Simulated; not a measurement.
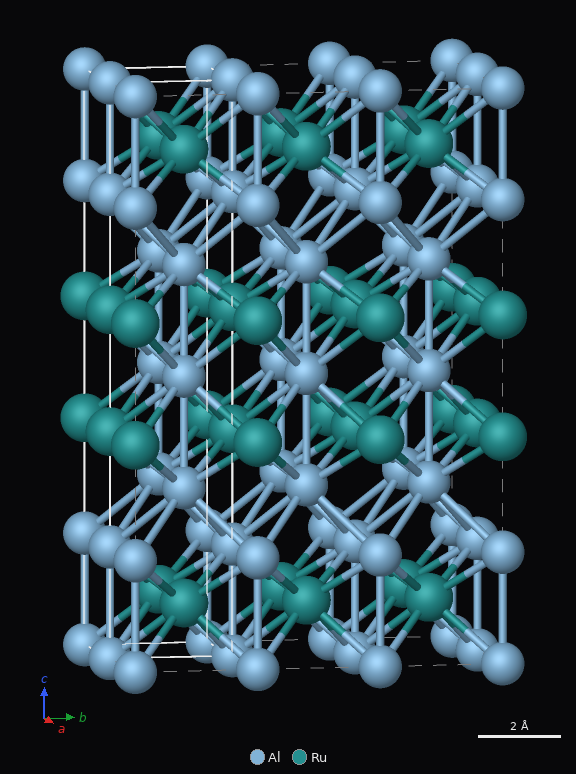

The figure gives a ball-and-stick picture of the atoms, viewed slightly off an axis. Shown are 2×3×1 repeats of the conventional unit cell, one of them outlined in solid lines. Cell: a = 3.075 Å, b = 3.075 Å, c = 14.244 Å, α = 90.00°, β = 90.00°, γ = 90.00°.

- The material is Al3Ru2.
- Space group I4/mmm (No. 139), lattice body-centred tetragonal.
- Counting shared atoms by their share gives 6 Al, 4 Ru, or 10 atoms.
- Counting contacts within bonding distance, the coordination numbers are Al 9 to 10 (mean 9.3) and Ru 8. Some metal-metal contacts may not be counted.

The initial geometry was a structure listed in the Materials Project. Atoms and cell were optimised with DFT PBEsol, scalar-relativistic, plane waves, PAW.

The PBEsol cell relaxation behind this (5 atoms in its input) took 7.9 min (wall time) on one thread of Arm Neoverse V2, with a peak memory of 1 GiB. The host was shared, and the program was a development build.
